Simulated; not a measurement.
## Electronic structure of HfO2 (slab) in real space

```
CELL_PARAMETERS angstrom
3.56707 0.00000 0.00000
-1.78353 3.08917 0.00000
0.00000 0.00000 19.81439
ATOMIC_POSITIONS crystal
O 0.00000 0.00000 0.20187
Hf 0.66667 0.33333 0.23862
O 0.33333 0.66667 0.27537
O 0.66667 0.33333 0.34352
Hf 0.33333 0.66667 0.38047
O 0.00000 0.00000 0.41961
```

Not relaxed (largest force component 0.5 eV/Å); PAW files of the earlier set (soft_1).

Computed with an electronic-structure code, DFT PBEsol, scalar-relativistic, plane waves, PAW.

The density is the valence pseudo-density of a PAW calculation; it isn't the true density close to the nuclei.

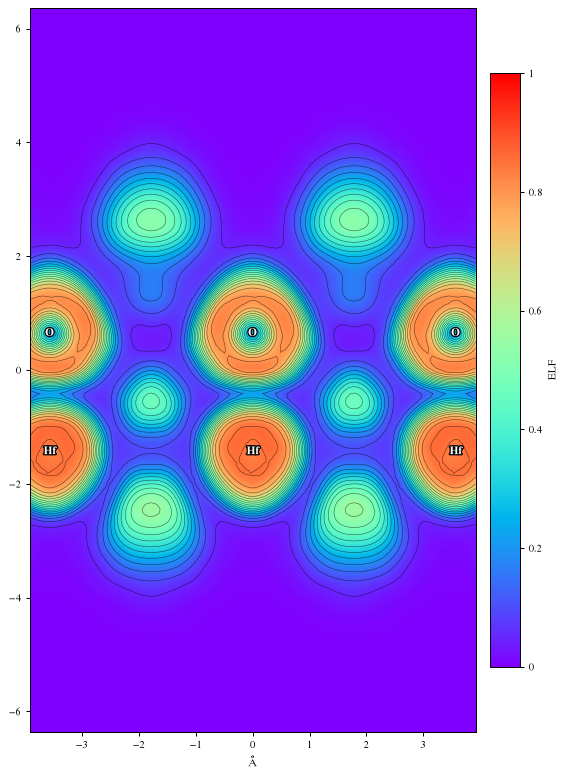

Figure 1. Electron localisation function on the (010) plane of the calculation cell, a cut from vacuum to vacuum.

Interpret the plot.

Answer. The section cuts through Hf and O sites.
Hf–O (2.08 Å): the ELF peaks at about 0.85 in the valence shell of O, 0.6 Å from its nucleus, and drops to about 0.20 between the two atoms: no shared electron pair shows on this line.
The features right at Hf lie inside the PAW spheres, where the map follows smoothed inner orbitals and isn't to be read closely.

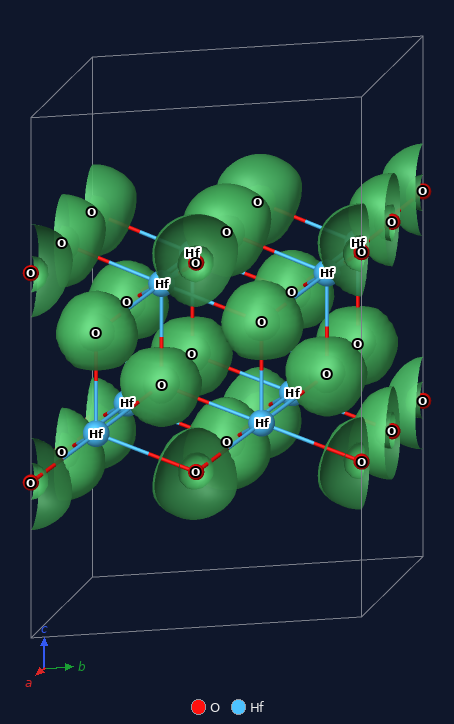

Figure 2. Isosurface of the ELF at 0.7 (green), seen slightly off an axis. Only the valence region is drawn (cores and ρ < 0.01 e/Å³ removed). Sticks mark near contacts.

Identify the bonds, lone pairs and shells in this picture.

Answer. The ELF exceeds this value in four regions wrapped around O (the valence shell of each), counted in one cell of 6 atoms. Counts are for one cell; the picture repeats the cell along the surface.


 Hf–O (2.18 Å): the ELF peaks at about 0.85 in the valence shell of O, 0.6 Å from its nucleus, and drops to about 0.15 between the two atoms: no localised pair shows between them.

Metal or insulator at this level of theory?

Answer. It is gapped, with a Kohn–Sham gap of 4.5 eV on the k-point mesh, an upper bound to the gap of this method.

Timing: a run of the PBEsol single point behind this (6 atoms in its input) took 3.2 s (wall time) on 2 threads of AMD EPYC 9R45 (Zen 5), with a peak memory of 0.53 GiB. Command: `dft run input.yaml --threads 2 --pin off --max-ram 6144MiB --backend cpu --events-out ev --progress --plain --runs-dir out`. The host was shared with other jobs. The program was a development build.
